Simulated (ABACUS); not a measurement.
## SnSe₂: band-structure run (part 2 of 2)

SnSe₂ (P-3m1, 3 atoms in the cell); Kohn-Sham DFT of a periodic cell, LDA, PseudoDojo NC SR 0.4.1 LDA standard, no spin polarisation (ABACUS 3.10.1); cutoff 1183.69 eV, 6×6×4 k-mesh, fermi-dirac of 0.05 eV. The structure derives from an entry of the Crystallography Open Database.

Geometry of the input (Å; fractional positions):
```
3.8110  0.0000  0.0000
-1.9055  3.3004  0.0000
0.0000  0.0000  6.1360
Sn 0.0000  0.0000  0.0000
Se 0.6667  0.3333  0.7510
Se 0.3333  0.6667  0.2490
```

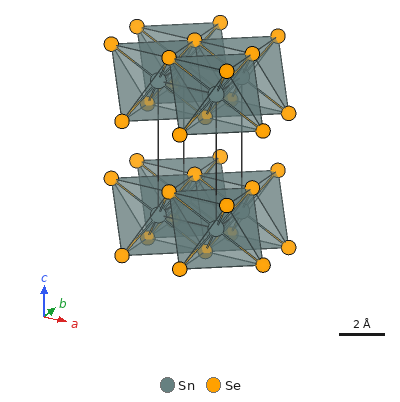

*The structure as given in the input (polyhedral view of the cell of the calculation, seen slightly off an axis; polyhedra are completed across the faces of the cell).*

### Log, continued
```
 PW ALGORITHM --------------- ION=   1  ELEC=   2--------------------------------

 Density error is 0.0103440696657
                          Error Threshold = 0.000151037406526
----------------------------------------------------------
     Energy           Rydberg                 eV
----------------------------------------------------------
 E_KohnSham     -641.9023626536      -8733.5296917513
 E_Harris       -642.0760696872      -8735.8930971912
 E_Fermi        0.6354331050         8.6455109264
----------------------------------------------------------

 PW ALGORITHM --------------- ION=   1  ELEC=   3--------------------------------

 Density error is 0.000759451567144
                          Error Threshold = 2.2487107969e-05
----------------------------------------------------------
     Energy           Rydberg                 eV
----------------------------------------------------------
 E_KohnSham     -641.9046376646      -8733.5606448635
 E_Harris       -641.8967818485      -8733.4537610019
 E_Fermi        0.6325425923         8.6061834835
----------------------------------------------------------

 PW ALGORITHM --------------- ION=   1  ELEC=   4--------------------------------

 Density error is 2.03755103823e-05
                          Error Threshold = 1.6509816677e-06
----------------------------------------------------------
     Energy           Rydberg                 eV
----------------------------------------------------------
 E_KohnSham     -641.9047615836      -8733.5623308684
 E_Harris       -641.8829606510      -8733.2657139636
 E_Fermi        0.6336587022         8.6213689375
----------------------------------------------------------

 PW ALGORITHM --------------- ION=   1  ELEC=   5--------------------------------

 Density error is 1.56256465138e-06
                          Error Threshold = 4.42945877877e-08
----------------------------------------------------------
     Energy           Rydberg                 eV
----------------------------------------------------------
 E_KohnSham     -641.9047675358      -8733.5624118523
 E_Harris       -641.8988849610      -8733.4823753157
 E_Fermi        0.6337586072         8.6227282145
----------------------------------------------------------

 PW ALGORITHM --------------- ION=   1  ELEC=   6--------------------------------

 Density error is 6.63780962371e-08
                          Error Threshold = 3.39687967691e-09
----------------------------------------------------------
     Energy           Rydberg                 eV
----------------------------------------------------------
 E_KohnSham     -641.9047677825      -8733.5624152084
 E_Harris       -641.9046444608      -8733.5607373309
 E_Fermi        0.6337813272         8.6230373358
----------------------------------------------------------

 PW ALGORITHM --------------- ION=   1  ELEC=   7--------------------------------

 Density error is 5.78959488809e-09
                          Error Threshold = 1.44300209211e-10
----------------------------------------------------------
     Energy           Rydberg                 eV
----------------------------------------------------------
 E_KohnSham     -641.9047677931      -8733.5624153527
 E_KS(sigma->0) -641.9047641786      -8733.5623661752
 E_Harris       -641.9052282337      -8733.5686799686
 E_band         -62.7622483098       -853.9241963039
 E_one_elec     -354.1212143546      -4818.0662979018
 E_Hartree      192.1616681499       2614.4936240233
 E_xc           -138.8972003447      -1889.7933609356
 E_Ewald        -341.0480140147      -4640.1962821836
 E_entropy(-TS) -0.0000072290        -0.0000983551
 E_descf        0.0000000000         0.0000000000
 E_exx          0.0000000000         0.0000000000
 E_Fermi        0.6337876211         8.6231229685
----------------------------------------------------------

 charge density convergence is achieved
 final etot is -8733.5624154 eV
 EFERMI = 8.6231229685 eV

 STATE ENERGY(eV) AND OCCUPATIONS    NSPIN == 1
 1/6 kpoint (Cartesian) = 0.0000 0.0000 0.0000 (7139 pws)
       1       -38.7322      0.0138889
       2       -38.7322      0.0138889
       3       -38.7322      0.0138889
       4       -38.7322      0.0138889
       5       -38.6817      0.0138889
       6       -38.6817      0.0138889
       7       -38.6811      0.0138889
       8       -38.6811      0.0138889
       9       -38.6634      0.0138889
      10       -38.6631      0.0138889
      11       -12.8937      0.0138889
      12       -12.8937      0.0138889
      13       -12.8493      0.0138889
      14       -12.8361      0.0138889
      15       -12.8361      0.0138889
      16       -5.78612      0.0138889
      17       -4.00171      0.0138889
      18        2.12058      0.0138889
      19        7.58420      0.0138889
      20        7.58420      0.0138889
      21        7.90181      0.0138889
      22        7.90181      0.0138889
      23        8.29402      0.0138697
      24        9.13779    4.70223e-07
      25        11.0873    5.48800e-24
      26        12.8211    4.78171e-39
      27        12.8211    4.78171e-39
      28        16.3329    1.50099e-69
      29        17.2461    1.75572e-77
      30        17.2461    1.75572e-77
      31        17.6805    2.96164e-81
      32        18.2850    1.66202e-86
      33        19.0573        0.00000
      34        19.0573        0.00000

 2/6 kpoint (Cartesian) = -0.043733 0.025249 0.0000 (7135 pws)
       1       -38.7322      0.0833333
       2       -38.7321      0.0833333
       3       -38.7320      0.0833333
       4       -38.7320      0.0833333
       5       -38.6818      0.0833333
       6       -38.6817      0.0833333
       7       -38.6812      0.0833333
       8       -38.6811      0.0833333
       9       -38.6633      0.0833333
      10       -38.6631      0.0833333
      11       -12.9077      0.0833333
      12       -12.8844      0.0833333
      13       -12.8447      0.0833333
      14       -12.8388      0.0833333
      15       -12.8341      0.0833333
      16       -5.50996      0.0833333
      17       -3.82952      0.0833333
      18        2.13170      0.0833333
      19        5.54284      0.0833333
      20        6.69215      0.0833333
      21        6.75344      0.0833333
      22        8.18512      0.0833203
      23        8.26254      0.0832719
      24        10.4691    7.70786e-18
      25        11.8148    1.57724e-29
      26        12.9830    1.12607e-39
      27        13.2981    2.06284e-42
      28        15.4682    2.92131e-61
      29        16.4772    5.02128e-70
      30        17.5215    4.27129e-79
      31        17.7088    1.00806e-80
      32        17.8757    3.57691e-82
      33        18.9119        0.00000
      34        19.9184        0.00000

 3/6 kpoint (Cartesian) = -0.087466 0.050499 0.0000 (7148 pws)
       1       -38.7322      0.0833333
       2       -38.7321      0.0833333
       3       -38.7317      0.0833333
       4       -38.7317      0.0833333
       5       -38.6818      0.0833333
       6       -38.6818      0.0833333
       7       -38.6814      0.0833333
       8       -38.6811      0.0833333
       9       -38.6631      0.0833333
      10       -38.6630      0.0833333
      11       -12.9394      0.0833333
      12       -12.8731      0.0833333
      13       -12.8553      0.0833333
      14       -12.8226      0.0833333
      15       -12.8209      0.0833333
      16       -4.76880      0.0833333
      17       -3.52969      0.0833333
      18        1.56768      0.0833333
      19        4.16433      0.0833333
      20        5.38739      0.0833333
      21        5.90730      0.0833333
      22        7.72309      0.0833333
      23        8.08291      0.0833316
      24        9.69145    4.37963e-11
      25        12.1125    4.09901e-32
      26        13.6888    8.33808e-46
      27        13.9823    2.35167e-48
      28        14.8754    4.10980e-56
      29        17.1131    1.50641e-75
      30        17.9597    6.67402e-83
      31        18.8656        0.00000
      32        19.8624        0.00000
      33        20.6103        0.00000
      34        20.8547        0.00000

 4/6 kpoint (Cartesian) = 0.13120 0.22724 0.0000 (7148 pws)
       1       -38.7322      0.0416667
       2       -38.7321      0.0416667
       3       -38.7316      0.0416667
       4       -38.7316      0.0416667
       5       -38.6818      0.0416667
       6       -38.6818      0.0416667
       7       -38.6814      0.0416667
       8       -38.6812      0.0416667
       9       -38.6630      0.0416667
      10       -38.6629      0.0416667
      11       -12.9560      0.0416667
      12       -12.8711      0.0416667
      13       -12.8604      0.0416667
      14       -12.8131      0.0416667
      15       -12.8114      0.0416667
      16       -4.11696      0.0416667
      17       -3.56539      0.0416667
      18       0.945375      0.0416667
      19        3.77111      0.0416667
      20        5.35263      0.0416667
      21        5.58819      0.0416667
      22        7.04267      0.0416667
      23        7.98580      0.0416665
      24        9.33391    2.79254e-08
      25        11.9284    8.13239e-31
      26        13.6213    1.60747e-45
      27        13.6621    7.10654e-46
      28        15.4496    2.11754e-61
      29        18.0755    3.28878e-84
      30        18.8872        0.00000
      31        20.3039        0.00000
      32        20.9445        0.00000
      33        21.0663        0.00000
      34        22.7979        0.00000

 5/6 kpoint (Cartesian) = -0.043733 0.075748 0.0000 (7147 pws)
       1       -38.7321      0.0833333
       2       -38.7321      0.0833333
       3       -38.7318      0.0833333
       4       -38.7318      0.0833333
       5       -38.6818      0.0833333
       6       -38.6817      0.0833333
       7       -38.6813      0.0833333
       8       -38.6811      0.0833333
       9       -38.6631      0.0833333
      10       -38.6630      0.0833333
      11       -12.9242      0.0833333
      12       -12.8819      0.0833333
      13       -12.8474      0.0833333
      14       -12.8368      0.0833333
      15       -12.8208      0.0833333
      16       -4.99511      0.0833333
      17       -3.58444      0.0833333
      18        1.83703      0.0833333
      19        4.78845      0.0833333
      20        4.83292      0.0833333
      21        6.85315      0.0833333
      22        7.00204      0.0833333
      23        8.14410      0.0833276
      24        10.3816    4.43149e-17
      25        13.1294    6.01668e-41
      26        13.2710    3.54537e-42
      27        13.8877    1.56013e-47
      28        15.1479    1.76599e-58
      29        15.2050    5.64149e-59
      30        18.3103    6.01295e-86
      31        18.6236        0.00000
      32        18.7628        0.00000
      33        20.2364        0.00000
      34        21.0612        0.00000

 6/6 kpoint (Cartesian) = 0.13120 0.17675 0.0000 (7147 pws)
       1       -38.7321       0.166667
       2       -38.7320       0.166667
       3       -38.7317       0.166667
       4       -38.7316       0.166667
       5       -38.6819       0.166667
       6       -38.6817       0.166667
       7       -38.6814       0.166667
       8       -38.6811       0.166667
       9       -38.6630       0.166667
      10       -38.6629       0.166667
      11       -12.9399       0.166667
      12       -12.8846       0.166667
      13       -12.8515       0.166667
      14       -12.8248       0.166667
      15       -12.8118       0.166667
      16       -4.19499       0.166667
      17       -3.47377       0.166667
      18        1.00997       0.166667
      19        4.06048       0.166667
      20        4.91240       0.166667
      21        5.56493       0.166667
      22        6.80893       0.166667
      23        7.41434       0.166667
      24        9.81368    7.59931e-12
      25        13.4818    1.04742e-43
      26        13.5293    4.04545e-44
      27        14.6162    1.46764e-53
      28        15.1802    1.85445e-58
      29        16.7241    7.19948e-72
      30        18.1727    1.88446e-84
      31        19.8050        0.00000
      32        20.3241        0.00000
      33        21.1348        0.00000
      34        21.6306        0.00000

------------------------------------------------------------------------------------------
 TOTAL-FORCE (eV/Angstrom)
------------------------------------------------------------------------------------------
                       Sn1         0.0000000000         0.0000000000         0.0000000000
                       Se1         0.0000000000         0.0000000000        -0.4934372862
                       Se2         0.0000000000         0.0000000000         0.4934372862
------------------------------------------------------------------------------------------

----------------------------------------------------------------
 TOTAL-STRESS (KBAR)
----------------------------------------------------------------
         4.7822291469         0.0000000000        -0.0000000000
         0.0000000000         4.7822291470        -0.0000000000
         0.0000000000         0.0000000000        19.0371721119
----------------------------------------------------------------
 TOTAL-PRESSURE: 9.533877 KBAR

 --------------------------------------------
 !FINAL_ETOT_IS -8733.5624153527260205 eV
 --------------------------------------------
```

### Standard output
```
96
                              ABACUS v3.10.1

               Atomic-orbital Based Ab-initio Computation at UStc

 dft_functional readin is: pz
 dft_functional in pseudopot file is: SLAPWNOGXNOGC
 Please make sure this is what you need
 dft_functional readin is: pz
 dft_functional in pseudopot file is: SLAPWNOGXNOGC
 Please make sure this is what you need

%%%%%%%%%%%%%%%%%%%%%%%%%%%%%%%%%%%%%%%%%%%%%%%%%%%%%%%%%%%%%%%%%%%%%%%%%%%%%%%%%%%%%%%%%%%%%%%%%%%%%%%%%
 Warning: the number of valence electrons in pseudopotential > 4 for Sn: [Kr] 4d10 5s2 5p2
 Warning: the number of valence electrons in pseudopotential > 6 for Se: [Ar] 3d10 4s2 4p4
 Pseudopotentials with additional electrons can yield (more) accurate outcomes, but may be less efficient.
 If you're confident that your chosen pseudopotential is appropriate, you can safely ignore this warning.
%%%%%%%%%%%%%%%%%%%%%%%%%%%%%%%%%%%%%%%%%%%%%%%%%%%%%%%%%%%%%%%%%%%%%%%%%%%%%%%%%%%%%%%%%%%%%%%%%%%%%%%%%

 UNIFORM GRID DIM        : 45 * 45 * 72
 UNIFORM GRID DIM(BIG)   : 45 * 45 * 72
 ---------------------------------------------------------
 Self-consistent calculations for electrons
 ---------------------------------------------------------
 SPIN    KPOINTS         PROCESSORS  THREADS
 1       24              4           4
 ---------------------------------------------------------
 Use plane wave basis
 ---------------------------------------------------------
 ELEMENT NATOM       XC
 Sn      1
 Se      2
 ---------------------------------------------------------
 Initial plane wave basis and FFT box
 ---------------------------------------------------------
 -------------------------------------------
 SELF-CONSISTENT :
 -------------------------------------------
 START CHARGE      : atomic
 ITER       ETOT/eV          EDIFF/eV         DRHO
 DA1     -8.73333692e+03   0.00000000e+00   6.9477e-02
 DA2     -8.73352969e+03  -1.92774744e-01   1.0344e-02
 DA3     -8.73356064e+03  -3.09531122e-02   7.5945e-04
 DA4     -8.73356233e+03  -1.68600493e-03   2.0376e-05
 DA5     -8.73356241e+03  -8.09838405e-05   1.5626e-06
 DA6     -8.73356242e+03  -3.35609391e-06   6.6378e-08
 DA7     -8.73356242e+03  -1.44369531e-07   5.7896e-09
----------------------------------------------------------------
 TOTAL-STRESS (KBAR)
----------------------------------------------------------------
         4.7822291469         0.0000000000        -0.0000000000
         0.0000000000         4.7822291470        -0.0000000000
         0.0000000000         0.0000000000        19.0371721119
----------------------------------------------------------------
 TOTAL-PRESSURE: 9.533877 KBAR
```

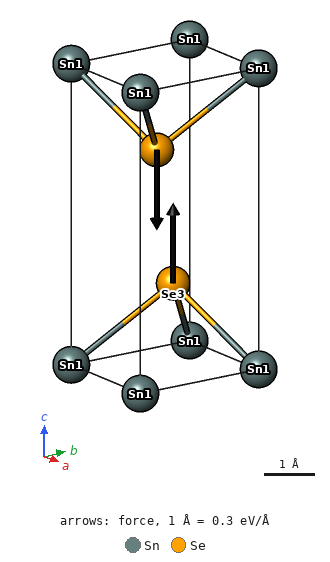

*Forces on the atoms as black arrows (ball-and-stick view of the cell of the calculation, seen slightly off an axis; atoms are numbered from 1 in the order of the input).*

The largest act on Se2, Se3 (0.49 eV/Å). The geometry is not a stationary point of this energy.
